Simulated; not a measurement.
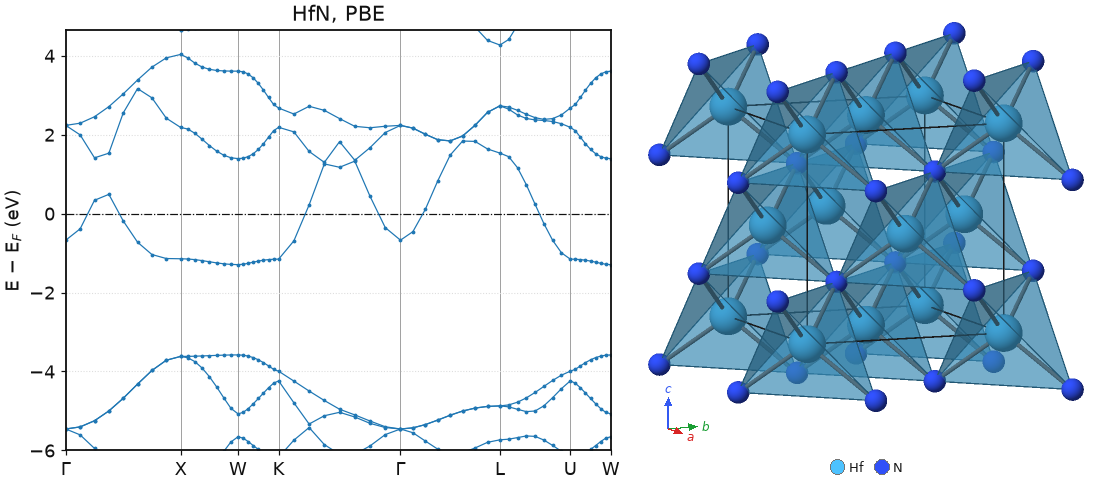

Band structure of zincblende HfN, space group F-43m (No. 216), 2 atoms in the primitive cell (cubic a = 4.910 Å), beside the structure. PBE, all-electron LAPW, no spin polarisation, no spin-orbit coupling, 9×9×9 k mesh, Fermi-Dirac smearing of 0.05 eV. Energies are counted from the Fermi level. The path runs straight from each named point to the next.

A metal: 1 band crosses the Fermi level along this path. Bands cross the Fermi level on Γ–X, K–Γ, Γ–L and L–U, and not on X–W, W–K and U–W. At W the nearest levels lie 1.29 eV below and 1.39 eV above the Fermi level.

Spin-orbit coupling is left out, which matters for Hf. The usual form of HfN is rocksalt. Bands are joined in order of energy, so crossings between the computed points show as kinks or gaps.

Cost: the PBE band structure behind this (2 atoms in its input) took 25 s on one thread of AMD EPYC 7R43 (Zen 3), with a peak memory of 0.35 GiB. The host was shared with other jobs. The program was a development build.
